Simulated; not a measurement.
# Band-structure calculation, with input and output: Ir

- system: Ir (Fm-3m, 1 atom in the cell)
- method: DFT, r2SCAN, PAW with the program's default frozen-core files, scalar-relativistic, no spin polarisation

The structure derives from an entry of the Crystallography Open Database. It belongs to a series of runs on one base structure; here: functional r2scan, PAW files. Figures and captions count atoms from 1; the log counts them from 0 in places.

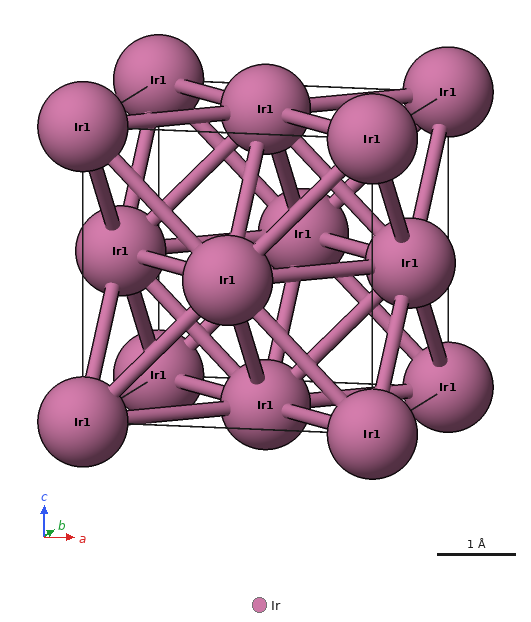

*The structure (ball-and-stick view of the cell 4 times as large as that of the calculation, set on its symmetry axes, seen slightly off an axis; atoms are numbered from 1 in the order of the input). An atom can appear more than once, as a periodic image.*

Input file
```yaml
crystal:
  lattice:
    - [0.0, 1.9197, 1.9197]
    - [1.9197, 0.0, 1.9197]
    - [1.9197, 1.9197, 0.0]
  atoms:
    - { symbol: Ir, position: [0.0, 0.0, 0.0] }
kpoints:
  mp_grid: { grid: [15, 15, 15] }
  band_path:
    path:
      - [0.0, 0.0, 0.0]
      - [0.5, 0.0, 0.5]
      - [0.625, 0.25, 0.625]
      - [0.375, 0.375, 0.75]
      - [0.0, 0.0, 0.0]
      - [0.5, 0.5, 0.5]
      - [0.5, 0.25, 0.75]
      - [0.5, 0.0, 0.5]
    npoints: 5
scf:
  occupations: { method: fermi_dirac, width: 0.05 }
hamiltonian:
  xc: r2scan
  pseudopotentials: { kind: paw }
output:
  forces: true
  stress: true
  eigenvalues: true
  efg: { contact_densities: true }
```

Run as:
```bash
dft run input.yaml --threads 1 --pin off --max-ram 2048MiB --backend cpu --events-out ev --progress --plain --runs-dir out
```

The program's output
```
Ir: output.efg is read without spin–orbit coupling, which moves field gradients at and beside such atoms by some per cent and up to a factor of two; PAW files take it under magnetization.noncollinear and magnetization.spin_orbit
Engine: dft, x86_64-unknown-linux-gnu
Pseudopotentials: kind: paw
Pseudopotential: Ir, paw, valence charge 17, recommended cutoff 500 eV (meta_gga), Ir.paw
Functional definition: r2SCAN
  parameter k0 = 0.174
  parameter k1 = 0.065
  parameter a1 = 4.9479
  exchange = r2scan_x(k0 = k0, k1 = k1, a1 = a1)
  correlation = r2scan_c
Crystal: 1 atoms, lattice volume = 14.149 Å³
Basis set: ecut = 500 eV, 339 PW (Γ), exchange–correlation on 80×80×80 points (64 copies of the dense FFT grid, shifted against one another)
Bands: 13, of which v1, the nominal top of the filled ones, is band 9 counted from 1 (8 counted from 0)
Symmetry: 48 space group operations
Space group: Fm-3m (ITA 225), of the structure as read, at distance tolerance 2.4e-5 Å
k-points: 120 of 3375
Non-local potential: Ir, projectors of the file, l = 0: 3, l = 1: 2, l = 2: 2, l = 3: 1
PAW form: soft (Blöchl's): semilocal exchange-correlation on the pseudo side does not see the compensation charge
PAW frozen core: Ir, regenerated for the run's functional (the file was generated under x = pbe(κ = 0.804, μ = 0.2195149727645171), c = pbe(β = 0.06672455060314922))
PAW one-centre angular grid: Ir, 590 points (default); XC on 160 Gauss nodes
Initial density: superposition of atomic densities (neutral atoms: chi_scale 0, normalization atom), corrected by the library's trained network
Initial wavefunctions: pseudopotential atomic-orbital guess
Functional: x = r2scan, c = r2scan; τ floored in thin density (d = 2e-4 eV/Å³)
SCF iter   1: F=—  HF=-11948.705536 eV  |F-HF|=—  |Δ(HF+E_count)|=         —  Δρ=1.09e-2  dr2=7.27e-3  dr2_τ=3.76e-2  ethr=1.77e-3  ⟨swp⟩=5.3  Hψ=9092  notcnv=0
preconditioner: auto → none  [metal: Δε(μ)=0.035 eV  Ē_g=14.899 eV  σ=0.050 eV  W_gap=0.17  n_scr=0 (ndim 8)  ℏωp=29.6 eV  f_vac=0.000  D(μ)=0.92/eV (n_scr^D=14)]
SCF iter   2: F=—  HF=-11948.732340 eV  |F-HF|=—  |Δ(HF+E_count)|=   2.68e-2  Δρ=5.23e-3  dr2=8.67e-4  dr2_τ=4.20e-4  ethr=4.28e-5  ⟨swp⟩=2.0  Hψ=3596  notcnv=0  defer=1
SCF iter   3: F=—  HF=-11948.733021 eV  |F-HF|=—  |Δ(HF+E_count)|=   6.81e-4  Δρ=1.56e-3  dr2=7.23e-5  dr2_τ=2.58e-5  ethr=5.10e-6  ⟨swp⟩=2.2  Hψ=1930  notcnv=0  defer=1
SCF iter   4: F=—  HF=-11948.733097 eV  |F-HF|=—  |Δ(HF+E_count)|=   7.64e-5  Δρ=1.30e-4  dr2=7.95e-7  dr2_τ=8.99e-8  ethr=4.25e-7  ⟨swp⟩=2.2  Hψ=2209  notcnv=0  defer=1
iter 5 did not close the SCF: its close was put off for the readings that it lacked (scf_convergence_deferred on its scf_iter line)
SCF iter   5: F=-11948.733098 eV  HF=-11948.733098 eV  |F-HF|=3.91e-9  |Δ(HF+E_count)|=   8.40e-7  Δρ=3.11e-5  dr2=8.34e-8  dr2_τ=1.20e-8  ethr=4.68e-9  ⟨swp⟩=2.0  Hψ=2351  notcnv=0  defer=1
SCF iter   6: F=-11948.733098 eV  HF=-11948.733098 eV  |F-HF|=1.39e-9  |Δ(HF+E_count)|=   2.44e-8  Δρ=9.18e-6  dr2=7.75e-9  dr2_τ=7.41e-10  ethr=4.91e-10  ⟨swp⟩=2.1  Hψ=5211  notcnv=0
SCF 1 converged in 6 iterations: F = -11948.733098 eV  dr2 = 7.75e-9
  greatest PAW one-centre occupation: 1.000 electrons in one spin orbital (limit 2), on the Ir atom at site 0 (counted from 0), in its partial waves of l = 0
```

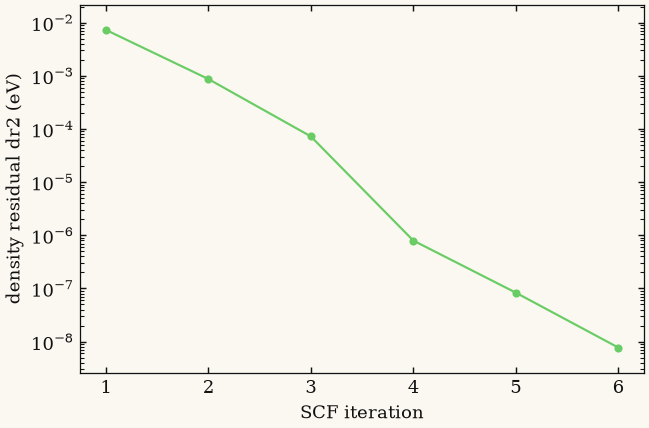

*Convergence of the self-consistent field: density residual dr2 against the SCF iteration.*

The residual falls at every step.

```
NSCF: frozen V_eff on 36 k-points
SCF converged after 6 iterations
Free energy (F): -11948.733098 eV
Harris-Foulkes:  -11948.733098 eV  (|F-HF|=1.39e-9)
Internal energy: -11948.725691 eV  (E = F + TS)
E sigma→0 (E₀):  -11948.729394 eV
Entropy (-TS):   -0.007408 eV (-7.408 meV/atom)
Fermi energy:    25.627987 eV
--- Per-component energies (eV) ---
  E_band       = -100.794162
  E_kinetic    = 623.649845
  E_local      = -1066.250711  (includes V_loc(G=0)·N_el)
  E_nonlocal   = 73.923380
  E_hartree    = 410.281943
  E_xc         = -255.555165
  E_vxc        = -333.695287  (∫ρ·V_xc dr)
  E_paw        = -9249.708856  (= ΣΔE_a)
  E_vpaw       = -239.693197  (= ΣTr[D̂ρ^β])
  E_aug_tail   = -0.000019  (compensation charges beyond the density's cutoff)
  E_vtau       = 20.710801  (kinetic-family band-sum trace: ∫τ·v_τ [+ j·A + Jᵃ·Aᵃ] dr)
  E_ewald      = -2484.749213
  E_core_change = -0.316894  (= ΣΔE_core)
  E_smearing   = -0.007408  (= −TS)
  E_closure    = 0.000000  (closes the sum)
  Σ components = -11948.733098   (vs F -11948.733098, Δ=0.00e0)
--- Forces (eV/Å), atoms counted from 1 ---
  atom   1  Ir    -0.00000000     0.00000000     0.00000000
  max |Σ_I F_I| component: 2.05e-32 eV/Å
--- Stress (GPa, compression-positive) ---
        1.347856       0.000000      -0.000000
        0.000000       1.347856       0.000000
       -0.000000      -0.000000       1.347856
  P = ⅓ Tr σ = 1.3479 GPa (13.479 kbar)
--- PAW observables at the nuclei: V_zz in 10²¹ V/m², potentials from the cell's mean, atoms counted from 1 ---
  atom   1  Ir V_zz =    +0.000000   η = 0.0000   by run symmetry: forbidden
            electrostatic potential = -15798.233721 V   contact ρ = 11161148.149799 e/Å³
--- Band table (eV; the first three rows and the last of 120) ---
  k-point 0: bands = ["-69.3706", "-25.1995", "-25.1995", "-25.1995", "14.0667", "21.5704", "21.5704", "21.5704", "24.2837", "24.2837", "39.8306", "45.6252", "45.6252"]
  k-point 1: bands = ["-69.3674", "-25.2377", "-25.2047", "-25.2047", "14.2744", "21.4592", "21.6589", "21.6589", "24.2267", "24.2267", "40.1867", "44.7413", "45.9673"]
  k-point 2: bands = ["-69.3582", "-25.3449", "-25.2193", "-25.2193", "14.8643", "21.1961", "21.8716", "21.8716", "24.1274", "24.1274", "41.1177", "43.0501", "46.9538"]
  k-point 119: bands = ["-69.2710", "-25.7811", "-25.7426", "-25.5114", "19.0925", "20.1715", "20.8615", "23.7298", "27.0385", "33.5809", "34.7828", "35.8898", "39.7506"]
```

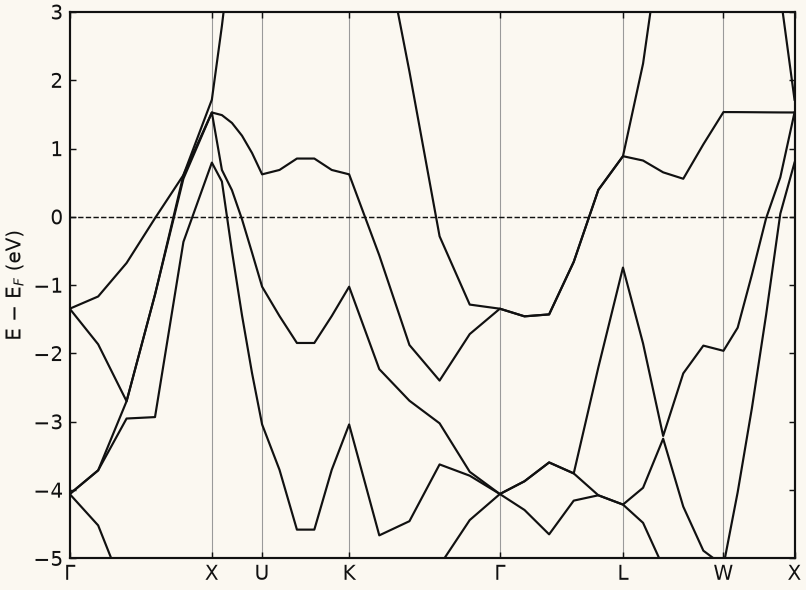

*Band structure along Γ–X–U–K–Γ–L–W–X, with energies from the Fermi level.*

Bands cross the Fermi level: a metal at this level of theory.

Results in brief

```tsv
quantity	value
outcome	converged
space group (tolerance 0.01 Å)	Fm-3m (225)
electrons treated	17
free energy	−11948.7331 eV
Fermi energy	25.628 eV
pressure	1.35 GPa
field gradient V_zz (10²¹ V/m²)	zero at all sites
electronic character	metal
largest force (length of the vector)	under 0.001 eV/Å
hardware	1 thread of Intel Xeon (Emerald Rapids), 32 GiB of memory available, shared host
wall time	3.8 s
peak memory	0.45 GiB
```

Notes

Warnings of the run: the field gradients leave out spin–orbit coupling. Spin–orbit coupling is left out, which matters for Ir.
